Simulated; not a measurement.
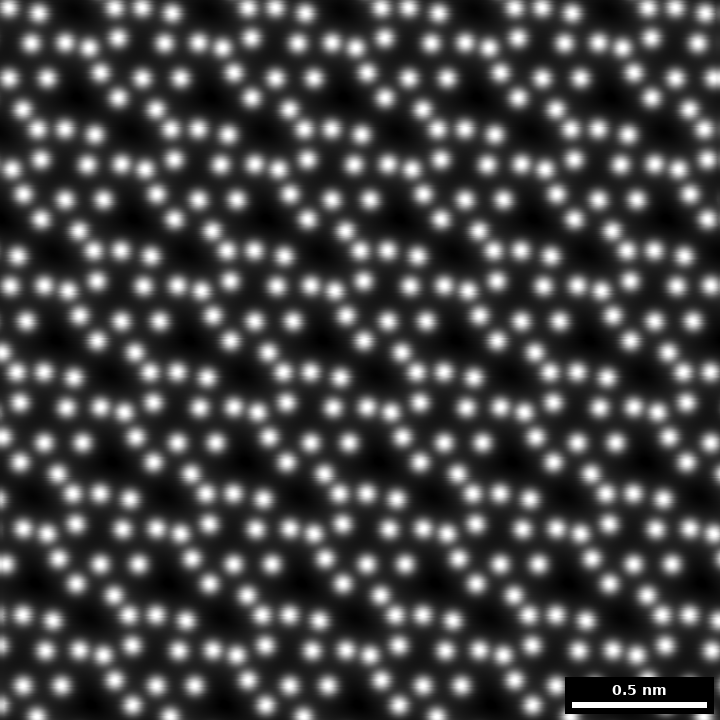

HAADF-like image of a crystal. Simulated incoherent Z contrast: every atom adds Z^1.6 spread by a probe of 0.50 Å full width; channelling and multiple scattering are left out. The probe carries 25 % of its weight in a tail 2.5 times as wide. The display is stretched by a gamma of 0.65; percentages refer to the linear signal. A slight drift was added.

Q: Measure the repeat of the pattern.

A: The pattern repeats on a centred rectangular net of 5.4 × 8.4 Å.

Q: What is the plane group of the image?

A: cm: mirror lines alternating with glide lines on a centred net, no rotation.

Q: How many columns does the smallest repeating cell hold, and how many levels of brightness?

A: 12 columns in the primitive cell of 22.7 Å², all of one brightness.

The crystal is Ge (P4_32_12, No. 96) seen along [111]. Structure used: the geometry relaxed with DFT, r2SCAN, plane waves (500 eV) with PAW, scalar-relativistic.

Time and hardware: the r2SCAN relaxation behind this (12 atoms in its input) took 2.2 min of wall time on 2 threads (processor not recorded). The program was a development build.
